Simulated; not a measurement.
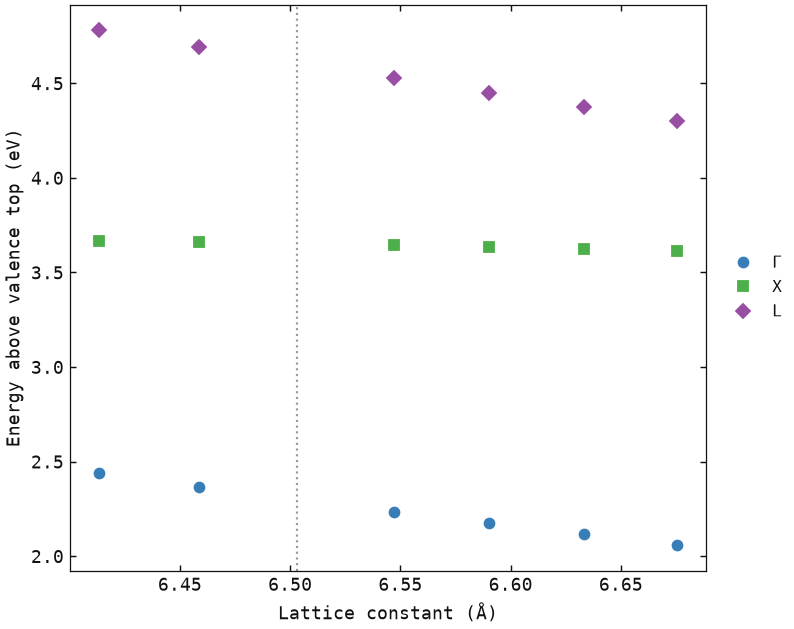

Lowest conduction level at each named k point, counted from the valence-band top at Γ. One run is left out (dotted line).

System: antifluorite-type Na2S, space group Fm-3m (No. 225), 3 atoms in the primitive cell. The cell is scaled uniformly. Level of theory: LDA, built-in PAW, no spin polarisation, no spin-orbit coupling, 6×6×6 k mesh, 420 eV cutoff, Fermi-Dirac smearing of 0.05 eV.

| cell | Γ (eV) | X (eV) | L (eV) |
| --- | --- | --- | --- |
| a = 6.413 Å | 2.44 | 3.67 | 4.78 |
| a = 6.459 Å | 2.37 | 3.66 | 4.69 |
| a = 6.547 Å | 2.24 | 3.65 | 4.53 |
| a = 6.590 Å | 2.17 | 3.63 | 4.45 |
| a = 6.633 Å | 2.12 | 3.63 | 4.37 |
| a = 6.675 Å | 2.06 | 3.62 | 4.30 |

Q: What does the missing run, at a = 6.503 Å, give?

A: Fits through the other points against the logarithm of the volume give 2.30 eV at Γ, 3.65 eV at X and 4.61 eV at L (straight lines). The run itself gives 2.30, 3.65 and 4.61 eV, within 0.01 eV of the estimates.

The PAW data sets were made with another functional. LDA, GGA and most meta-GGA functionals understate gaps.

Time and hardware: 7 timed runs behind this (LDA single point; inputs of 3 atoms) took 1 to 1.6 s of wall time each (median 1.1 s), on one thread of Intel Xeon at 2.3 GHz. The hosts were shared, so the times are rough. The program was a development build.
